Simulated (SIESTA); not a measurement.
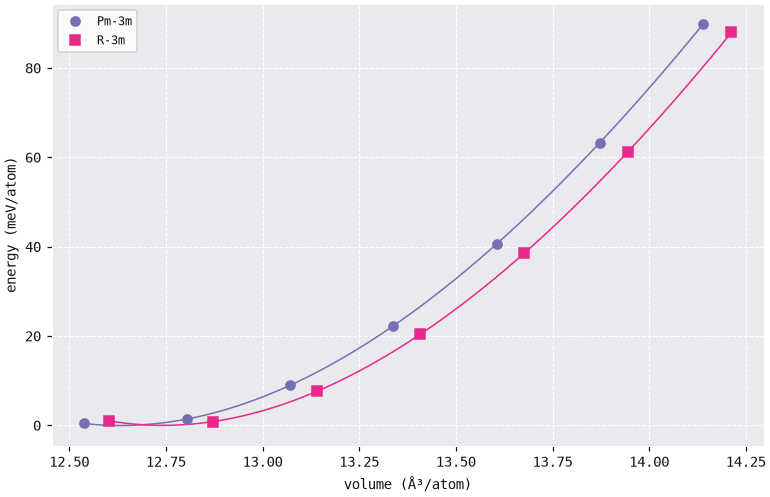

The plot gives the computed energy against volume, with one curve for each structure, for CuPd. Each energy curve has its own zero, so the curves don't rank the structures.

How it was computed, with SIESTA 5.4.2: DFT in numerical atomic orbitals with pseudopotentials, no spin polarisation; energies at scaled volumes of the given cell, shape and fractions fixed, counted from the fit's minimum, third-order Birch-Murnaghan fit. Level: LDA.

occupations Fermi–Dirac; smearing width 0.05 eV; potentials PseudoDojo 0.4 standard, converted to PSML, two zetas on semicore shells.

Settings that differ: Pm-3m: k mesh 9×9×9; R-3m: k mesh 11×11×11.

The numbers behind the figure:

Pm-3m:
```
volume (Å³/atom)  energy (meV/atom)
           12.54               0.45
           12.81               1.46
           13.07               9.01
           13.34              22.31
           13.61              40.62
           13.87              63.28
           14.14              89.76
```

R-3m:
```
volume (Å³/atom)  energy (meV/atom)
           12.60               1.00
           12.87               0.85
           13.14               7.61
           13.41              20.43
           13.68              38.53
           13.94              61.23
           14.21              87.98
```

Limits of the calculation: mulliken charges of long orbitals; short basis over semicore shells.

Timing: of two timed runs behind this (LDA equation of state; inputs of 2 atoms), the shorter needed 13 min of wall time and the longer 18 min, on one thread of AMD EPYC 7R43 (Zen 3) or Arm Neoverse V2. The hosts were shared, so the times are rough.
